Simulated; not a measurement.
```
Sr Fe As
1.0
     2.76377   -2.76377    0.00000
     2.76377    2.76377    0.00000
     0.00000    0.00000   10.32646
Sr Fe As
2 4 4
Direct
  0.00000 0.00000 0.00000
  0.50000 0.50000 0.50000
  0.50000 0.00000 0.25000
  0.00000 0.50000 0.75000
  0.00000 0.50000 0.25000
  0.50000 0.00000 0.75000
  0.00000 0.00000 0.36045
  0.50000 0.50000 0.86045
  0.50000 0.50000 0.13955
  0.00000 0.00000 0.63955
```

Space group I4/mmm; changed on purpose from its base cell (volume × 0.91, shape and atoms relaxed); computed pressure about 8 GPa in this cell; computed without spin polarisation.

Method: DFT PBEsol, scalar-relativistic, plane waves, PAW.

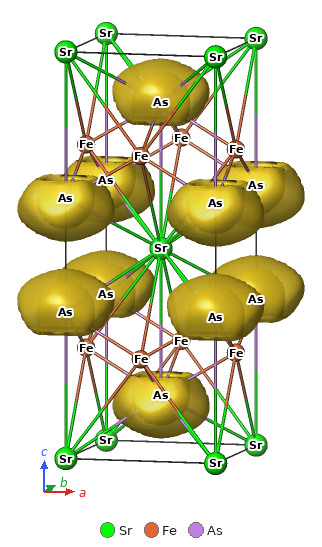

SrFe2As2. Isosurface of the ELF at 0.6 (yellow), seen slightly off an axis. Core shells and regions of very low density are left out. Sticks mark near contacts.

Core electrons are frozen (PAW), and the valence fields are smoothed inside the atomic spheres.

Describe the localisation domains.

The ELF exceeds this value in four regions wrapped around As (the valence shell of each), counted in one cell of 10 atoms. Regions shared between cells count once. Profiles from the grid: Fe–As (2.26 Å): the ELF is about 0.40 at the midpoint. Sr–As (3.12 Å): the ELF is about 0.15 at the midpoint (no shared electron pair shows on this line).

Run time: a run of the PBEsol fixed-volume relaxation behind this (5 atoms in its input) needed 1.8 min on one thread of Arm Neoverse V2, with a peak memory of 0.56 GiB. Command: `dft run input.yaml --threads 1 --pin off --max-ram 2560MiB --backend cpu --events-out ev --progress --plain --runs-dir out`. The host was shared, and the program was a development build.
